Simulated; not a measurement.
**Band-structure calculation, with input and output: Ca₂AsI (part 1 of 2)**

The run: band-structure calculation of Ca₂AsI (R-3m, 4 atoms in the cell). Method and program: DFT, HSE06, plane waves, PAW, no spin polarisation (unnamed code).

The structure derives from an entry of the Crystallography Open Database. The geometry comes from this level: r2SCAN (a point of a series of strains). It belongs to a series of runs on one base structure; here: uniaxial_z strain +3.0%.

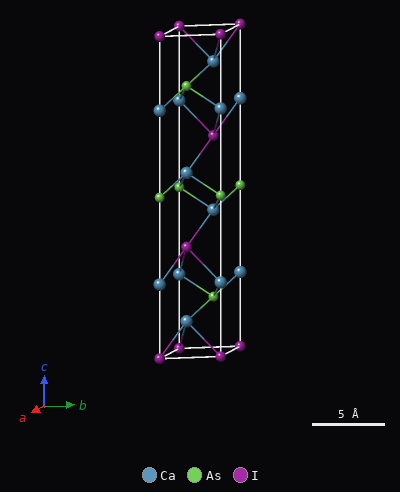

*The structure as given in the input (ball-and-stick view of the cell 3 times as large as that of the calculation, set on its symmetry axes, seen slightly off an axis). An atom can appear more than once, as a periodic image.*

Near neighbours in the periodic cell (some may lie outside the picture): Ca has 3 As at 2.92 Å and 3 I at 3.47 Å; As has 6 Ca at 2.92 Å; I has 6 Ca at 3.47 Å.

## The input
```yaml
crystal:
  lattice:
    - [2.1916970907, 1.2653769053, 7.677354047]
    - [-2.1916970907, 1.2653769053, 7.677354047]
    - [0.0, -2.5307538106, 7.677354047]
  atoms:
    - { symbol: Ca, position: [0.2302923034, 0.2302923034, 0.2302923034] }
    - { symbol: Ca, position: [0.7697076966, 0.7697076966, 0.7697076966] }
    - { symbol: As, position: [0.5, 0.5, 0.5] }
    - { symbol: I, position: [0.0, 0.0, 0.0] }
kpoints:
  mp_grid: { grid: [6, 6, 6] }
  band_path:
    path:
      - [0.0, 0.0, 0.0]
      - [0.5, 0.5, 0.5]
      - [0.8141387755, 0.1858612245, 0.5]
      - [0.5, -0.1858612245, 0.1858612245]
      - [0.5, 0.0, 0.0]
      - [0.3429306123, -0.3429306123, 0.0]
      - [0.6570693877, 0.0, 0.3429306123]
      - [0.5, 0.0, 0.5]
      - [0.0, 0.5, 0.5]
    npoints: 1
hamiltonian:
  xc: hse06
scf:
  occupations: { method: fixed }
  n_extra_bands: 5
output:
  forces: true
  stress: true
  eigenvalues: true
  write_density: true
  write_potential: true
  elf: true
  volumetric_format: npy
```

Launched with:
```bash
dft run input.yaml --threads 4 --pin off --max-ram 4608MiB --backend cpu --events-out ev --progress --plain --runs-dir out
```

## Log
```
Warning: output.stress: scf.convergence.dr2_threshold = 1e-7 eV (the SCF's general default) is looser than the 4e-10 eV advised for a printed stress (1e-10 eV for each atom of the cell: 4). What an SCF threshold leaves in a stress goes as its square root, and in the free energy as the threshold itself, and one threshold admits the most on a small cell: of the crystals measured, under no hybrid functional and no lock of the moments, on runs that ended without the residual-converged pass, on stresses that held no estimate of that error, the worst erred by over 100 MPa in a component at 1e-7 eV an atom and by under 5 at 1e-10. Set scf.convergence.dr2_threshold to 4e-10 eV or tighter. The threshold is an SCF's pass mark: one that does not reach it within its budget of iterations ends unconverged, or closes short of it on a stop that the run arms, and scf.convergence.dr2_threshold's page says what that costs each kind of run
Warning: output.stress: scf.exx.energy_threshold = 1e-6 eV is looser than the 4e-8 eV advised for a stress under a hybrid functional (1e-8 eV for each atom of the cell: 4). Every SCF of the exchange loop can meet its threshold on dr2 while the loop round them stops early: no threshold on dr2 bounds what that leaves in the stress. Set scf.exx.energy_threshold to 4e-8 eV or tighter. The threshold is the loop's pass mark: a loop that does not reach it within its budget of cycles ends unconverged, and scf.exx.energy_threshold's page has the law
basis.fft_grid_basis auto: the FFT boxes are laid along the combinations [[1, -1, 0], [0, 1, 0], [0, -1, 1]] of the cell's own vectors, 4.383, 8.084 and 4.383 Å long. The dense box has 30×60×30 points. Along the cell's own vectors, as sized, it would have 60×60×60, 4.00 times as many. Of the 12 symmetry operations that the crystal satisfies within crystal.symmetry.tolerance (time reversal apart; of a slab, those that keep its plane) the dense box along the cell's own vectors carries 12, and the one as laid loses 8 of those. basis.fft_grid_basis: typed keeps the cell's own vectors: state it where this run's energies or levels are differenced outside the engine with another run's, or held beside a run that keeps those vectors. Those combinations have planes normal to reciprocal vector 3, as the cell's own vectors have. Each planar average written beside output.write_density, output.write_potential has a row for each plane of the box: 30. The volumetric files lie along those combinations, not along the cell's own vectors: a cube or XSF file states them, and fields.json those of NumPy files.
scf.n_extra_bands = 5 over 26 filled bands (N_el = 52.0): the run solves 31 bands
Engine: dft, aarch64-unknown-linux-gnu
Pseudopotentials: kind: paw
Pseudopotential: Ca, paw, valence charge 10, recommended cutoff 420 eV (normal), Ca.paw
Pseudopotential: As, paw, valence charge 15, recommended cutoff 420 eV (normal), As.paw
Pseudopotential: I, paw, valence charge 17, recommended cutoff 420 eV (normal), I.paw
Functional definition: HSE06
  parameter a = 0.25
  parameter omega = 0.11/bohr
  exchange = pbe_x - a*pbe_x_sr(omega) + a*exact_x_sr(omega)
  correlation = pbe_c
davidson cushion auto → on  (no smearing: the cushion is to keep the highest requested band from converging to the state above it; pin scf.eigensolver.cushion to override)
Crystal: 4 atoms, lattice volume = 127.751 Å³
Basis set: ecut = 420 eV, 2503 PW (Γ), FFT grids on a1−a2, a2, −a2+a3, exchange–correlation on 60×120×60 points (8 copies of the dense FFT grid, shifted against one another)
Bands: 31, of which v1, the nominal top of the filled ones, is band 26 counted from 1 (25 counted from 0)
Symmetry: 12 space group operations
Space group: R-3m (ITA 166), of the structure as read, at distance tolerance 5.0e-5 Å
k-points: 32 of 216
Non-local potential: Ca, projectors of the file, l = 0: 3, l = 1: 2, l = 2: 2
Non-local potential: As, projectors of the file, l = 0: 2, l = 1: 2, l = 2: 3, l = 3: 1
Non-local potential: I, projectors of the file, l = 0: 2, l = 1: 2, l = 2: 2, l = 3: 2
PAW form: soft (Blöchl's): semilocal exchange-correlation on the pseudo side does not see the compensation charge
PAW frozen core: Ca, regenerated for the run's functional, and the local potential with it (the file was generated under x = pbe(κ = 0.804, μ = 0.2195149727645171), c = pbe(β = 0.06672455060314922))
PAW frozen core: As, regenerated for the run's functional, and the local potential with it (the file was generated under x = pbe(κ = 0.804, μ = 0.2195149727645171), c = pbe(β = 0.06672455060314922))
PAW frozen core: I, regenerated for the run's functional, and the local potential with it (the file was generated under x = pbe(κ = 0.804, μ = 0.2195149727645171), c = pbe(β = 0.06672455060314922))
PAW one-centre angular grid: Ca, 110 points (default); XC on 64 Gauss nodes
PAW one-centre angular grid: As, 590 points (default); XC on 64 Gauss nodes
PAW one-centre angular grid: I, 590 points (default); XC on 96 Gauss nodes
Initial density: superposition of atomic densities (neutral atoms: chi_scale 0, normalization atom), corrected by the library's trained network
Initial wavefunctions: pseudopotential atomic-orbital guess
Functional: x = pbe(κ = 0.804, μ = 0.2195149727645171), c = pbe(β = 0.06672455060314922), warm-up for x = pbe(κ = 0.804, μ = 0.2195149727645171) + 0.25 (exact − pbe) at short range (hse, ω = 0.20786987370883472 Å⁻¹), c = pbe(β = 0.06672455060314922); HSE06 as pw.x's `hse` composes it (authors' and Libxc's form: `xc: wpbeh`)
SCF iter   1: F=—  HF=-16008.421274 eV  |F-HF|=—  |Δ(HF+E_count)|=         —  Δρ=9.40e-4  dr2=1.95e-3  ethr=1.77e-3  ⟨swp⟩=15.3  Hψ=5353  notcnv=0
preconditioner: auto → none  [insulator: Δε(μ)=1.580 eV  Ē_g=7.591 eV  n_scr=28 (ndim 8)  ℏωp=13.1 eV  f_vac=0.011]
SCF iter   2: F=-16008.422741 eV  HF=-16008.422733 eV  |F-HF|=8.23e-6  |Δ(HF+E_count)|=   1.46e-3  Δρ=4.31e-4  dr2=2.29e-4  ethr=3.75e-6  ⟨swp⟩=6.1  Hψ=3784  notcnv=0  defer=5
SCF 1 stopped early in 2 iterations: F = -16008.422741 eV  dr2 = 2.29e-4
  greatest PAW one-centre occupation: 0.999 electrons in one spin orbital (limit 2), on the As atom at site 2 (counted from 0), in its partial waves of l = 2
Initial density: handed on by an earlier stage of this run
Initial wavefunctions: those handed on with the density
Functional: x = pbe(κ = 0.804, μ = 0.2195149727645171) + 0.25 (exact − pbe) at short range (hse, ω = 0.20786987370883472 Å⁻¹), c = pbe(β = 0.06672455060314922); HSE06 as pw.x's `hse` composes it (authors' and Libxc's form: `xc: wpbeh`)
Exchange kernel: α = 0.2500, screened, ω = 0.2079 Å⁻¹, Wigner–Seitz truncation, v(0) = 1046.8969 eV·Å³, q-mesh 6×6×6, nearest image of the exchange supercell L = 26.30 Å, pair-density grid 27×54×27, without the augmentation charges, whose exchange is taken in its separable form by FFT convolution over the k-point mesh (the finest that the files' search goes to), smooth part of the exact exchange by density-matrix convolution
Frozen-core exchange: fock
SCF iter   1: F=—  HF=-16016.218575 eV  |F-HF|=—  |Δ(HF+E_count)|=         —  Δρ=3.72e-3  dr2=3.99e-2  ethr=4.41e-6  ⟨swp⟩=10.3  Hψ=5426  notcnv=0
preconditioner: auto → none  [insulator: Δε(μ)=2.388 eV  Ē_g=7.749 eV  n_scr=28 (ndim 8)  ℏωp=12.3 eV  f_vac=0.011]
SCF iter   2: F=—  HF=-16016.197500 eV  |F-HF|=—  |Δ(HF+E_count)|=   2.11e-2  Δρ=1.87e-3  dr2=5.20e-3  ethr=4.41e-6  ⟨swp⟩=5.5  Hψ=3780  notcnv=0
SCF iter   3: F=—  HF=-16016.213075 eV  |F-HF|=—  |Δ(HF+E_count)|=   1.56e-2  Δρ=1.14e-3  dr2=1.63e-3  ethr=4.41e-6  ⟨swp⟩=5.2  Hψ=3430  notcnv=0
SCF iter   4: F=—  HF=-16016.212528 eV  |F-HF|=—  |Δ(HF+E_count)|=   5.46e-4  Δρ=5.33e-4  dr2=2.56e-4  ethr=3.07e-6  ⟨swp⟩=4.0  Hψ=2623  notcnv=0
iter 5 solved again at ethr=5.55e-9 eV; its pass at ethr=4.23e-7 eV (dr2=2.89e-6 eV) is discarded
SCF iter   5: F=—  HF=-16016.212483 eV  |F-HF|=—  |Δ(HF+E_count)|=   4.54e-5  Δρ=4.24e-5  dr2=6.89e-5  ethr=5.55e-9  ⟨swp⟩=4.8  Hψ=5878  notcnv=0
SCF iter   6: F=—  HF=-16016.213236 eV  |F-HF|=—  |Δ(HF+E_count)|=   7.53e-4  Δρ=1.67e-4  dr2=1.04e-4  ethr=5.55e-9  ⟨swp⟩=6.9  Hψ=4295  notcnv=0
SCF iter   7: F=-16016.213195 eV  HF=-16016.213197 eV  |F-HF|=1.22e-6  |Δ(HF+E_count)|=   3.93e-5  Δρ=1.81e-5  dr2=1.81e-6  ethr=5.55e-9  ⟨swp⟩=5.4  Hψ=3783  notcnv=0
SCF 2 stopped early in 7 iterations: F = -16016.213195 eV  dr2 = 1.81e-6
  Residual-converged pass: ⟨swp⟩=3.7  Hψ=2623  notcnv=0  max |occ|·‖R‖ = 6.6e-6 eV (tolerance 6.7e-6 eV)  dr2=1.81e-6  dr2_onsite=2.82e-7  max |Δocc| = 0.0e0
hybrid outer 1: dexx = +2.052e-2 eV, tail = 6.44e-5 eV
Exchange kernel: α = 0.2500, screened, ω = 0.2079 Å⁻¹, Wigner–Seitz truncation, v(0) = 1046.8969 eV·Å³, q-mesh 6×6×6, nearest image of the exchange supercell L = 26.30 Å, pair-density grid 27×54×27, without the augmentation charges, whose exchange is taken in its separable form by FFT convolution over the k-point mesh (the finest that the files' search goes to), smooth part of the exact exchange by density-matrix convolution
Frozen-core exchange: fock
SCF iter   1: F=—  HF=-16016.213415 eV  |F-HF|=—  |Δ(HF+E_count)|=         —  Δρ=4.30e-5  dr2=5.37e-6  ethr=6.19e-7  ⟨swp⟩=5.9  Hψ=2727  notcnv=0
preconditioner: auto → none  [insulator: Δε(μ)=2.292 eV  Ē_g=7.633 eV  n_scr=28 (ndim 8)  ℏωp=12.3 eV  f_vac=0.012]
SCF iter   2: F=—  HF=-16016.213413 eV  |F-HF|=—  |Δ(HF+E_count)|=   1.61e-6  Δρ=1.21e-5  dr2=3.78e-7  ethr=8.03e-9  ⟨swp⟩=4.9  Hψ=3192  notcnv=0
SCF iter   3: F=—  HF=-16016.213415 eV  |F-HF|=—  |Δ(HF+E_count)|=   1.56e-6  Δρ=5.37e-6  dr2=9.37e-8  ethr=2.11e-10  ⟨swp⟩=7.2  Hψ=3794  notcnv=0  defer=7
SCF iter   4: F=—  HF=-16016.213415 eV  |F-HF|=—  |Δ(HF+E_count)|=   3.16e-8  Δρ=1.10e-6  dr2=7.25e-9  ethr=1.47e-10  ⟨swp⟩=4.3  Hψ=2785  notcnv=0
SCF iter   5: F=—  HF=-16016.213415 eV  |F-HF|=—  |Δ(HF+E_count)|=   4.71e-8  Δρ=7.18e-7  dr2=1.26e-9  ethr=4.58e-12  ⟨swp⟩=7.3  Hψ=3712  notcnv=0  defer=62
SCF iter   6: F=-16016.213415 eV  HF=-16016.213415 eV  |F-HF|=4.73e-11  |Δ(HF+E_count)|=  4.82e-10  Δρ=2.59e-7  dr2=3.83e-10  ethr=1.58e-12  ⟨swp⟩=4.8  Hψ=2900  notcnv=0  defer=5
SCF 3 converged in 6 iterations: F = -16016.213415 eV  dr2 = 3.83e-10
  Residual-converged pass: ⟨swp⟩=3.0  Hψ=2218  notcnv=0  max |occ|·‖R‖ = 6.1e-7 eV (tolerance 6.3e-7 eV)  dr2=3.84e-10  dr2_onsite=1.14e-10  max |Δocc| = 0.0e0
```

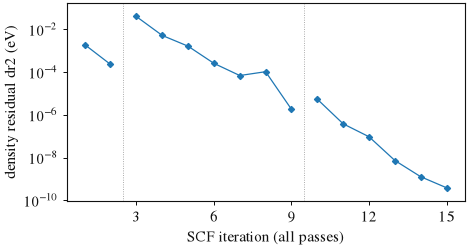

*Convergence of the self-consistent field: density residual dr2 against the SCF iteration. The run starts with a semilocal functional; after that each stretch between dotted lines is one SCF of the hybrid functional between two exact rebuilds of the exchange operator by the outer loop. Early passes are stopped at a loose threshold.*

The passes take 2, 7 and 6 iterations.

```
hybrid outer 2: dexx = +2.232e-6 eV, tail = 1.86e-8 eV, Δε = 4.36e-3 eV (about 9.47e-5 eV left of the loop's levels), ΔF = 2.39e-3 eV/Å (tail 5.45e-4)
the search or the solves at the SCF's close seem to have found levels that the self-consistency loop had missed (the run counts 5). By its estimate they hold under 1e-12 electrons; where the run keeps them, the occupations were computed again with them
NSCF: frozen V_eff on 9 k-points
hybrid SCF converged: 2 outer / 13 inner (+2 warm-up), last move |dexx| = 2.23e-6 eV, tail = 1.86e-8 eV
Stability not checked: this state was not tested for a lower state beside it, because the functional holds exact exchange (a hybrid, or Hartree-Fock), whose exchange loop this test does not read (fock_operator; see scf.lower_state_search)
Free energy (F): -16016.213415 eV
Frozen-core exchange: fock
Harris-Foulkes:  -16016.213415 eV  (|F-HF|=4.73e-11)
Internal energy: -16016.213415 eV  (E = F + TS)
E sigma→0 (E₀):  -16016.213415 eV
Fermi energy:    6.289261 eV
--- Per-component energies (eV) ---
  E_band       = -1050.786921
  E_kinetic    = 846.889939
  E_local      = -5563.900788  (includes V_loc(G=0)·N_el)
  E_nonlocal   = -635.677512
  E_hartree    = 2644.349499
  E_xc         = -387.397576
  E_vxc        = -439.212980  (∫ρ·V_xc dr)
  E_exx        = -168.496922  (= α·E_x^exact, valence–valence)
  E_paw        = -8302.104231  (= ΣΔE_a)
  E_vpaw       = -210.591363  (= ΣTr[D̂ρ^β])
  E_aug_tail   = -0.000014  (compensation charges beyond the density's cutoff)
  E_ewald      = -4448.453594
  E_core_change = -1.422216  (= ΣΔE_core)
  E_smearing   = -0.000000  (= −TS)
  E_closure    = 0.000000  (closes the sum)
  Σ components = -16016.213415   (vs F -16016.213415, Δ=0.00e0)
--- Forces (eV/Å), atoms counted from 1 ---
  atom   1  Ca     0.00000000     0.00000000    -0.02225727
  atom   2  Ca     0.00000000    -0.00000000     0.02225727
  atom   3  As    -0.00000000     0.00000000     0.00000000
  atom   4  I      0.00000000     0.00000000    -0.00000000
  max |Σ_I F_I| component: 4.21e-30 eV/Å
--- Stress (GPa, compression-positive) ---
       -0.194757       0.000000       0.000000
        0.000000      -0.194757       0.000000
        0.000000       0.000000      -1.277765
  P = ⅓ Tr σ = -0.5558 GPa (-5.558 kbar)
--- Band table (eV; the first three rows and the last of 32) ---
  k-point 0: bands = ["-41.7528", "-41.7500", "-41.7500", "-41.7316", "-41.7316", "-37.5464", "-37.5375", "-30.2802", "-30.2802", "-30.2772", "-30.2654", "-30.2654", "-17.1675", "-17.0756", "-17.0520", "-17.0520", "-17.0400", "-17.0400", "-8.1937", "-3.6326", "1.7023", "3.6997", "3.6997", "5.5186", "6.2893", "6.2893", "9.0348", "10.2351", "10.3298", "10.3298", "10.9368"]
  k-point 1: bands = ["-41.7527", "-41.7500", "-41.7500", "-41.7315", "-41.7315", "-37.5453", "-37.5374", "-30.2802", "-30.2800", "-30.2771", "-30.2654", "-30.2653", "-17.1616", "-17.0849", "-17.0603", "-17.0588", "-17.0486", "-17.0390", "-8.1176", "-3.5288", "1.8938", "3.0646", "3.5733", "5.4046", "5.5345", "6.1757", "9.7432", "9.9240", "10.6272", "10.7756", "10.9698"]
  k-point 2: bands = ["-41.7527", "-41.7501", "-41.7500", "-41.7315", "-41.7313", "-37.5427", "-37.5377", "-30.2802", "-30.2797", "-30.2770", "-30.2653", "-30.2651", "-17.1489", "-17.1121", "-17.0707", "-17.0696", "-17.0641", "-17.0396", "-7.9591", "-3.2983", "2.0316", "2.2835", "3.3353", "4.4339", "5.4082", "5.9954", "9.3669", "10.2202", "10.5315", "11.1880", "11.3613"]
  k-point 31: bands = ["-41.7528", "-41.7500", "-41.7500", "-41.7316", "-41.7316", "-37.5463", "-37.5375", "-30.2802", "-30.2802", "-30.2772", "-30.2654", "-30.2654", "-17.1610", "-17.0824", "-17.0521", "-17.0521", "-17.0399", "-17.0399", "-8.1852", "-3.6882", "2.1937", "3.7310", "3.7310", "4.4595", "6.1685", "6.1685", "9.6043", "10.5998", "10.5998", "10.6998", "11.3999"]
```

Time and hardware: the HSE06 single point behind this (4 atoms in its input) took 4.9 min of wall time on 4 threads of Arm Neoverse V1, with a peak memory of 3.6 GiB. The host was shared with other jobs. The unnamed code was a development build.
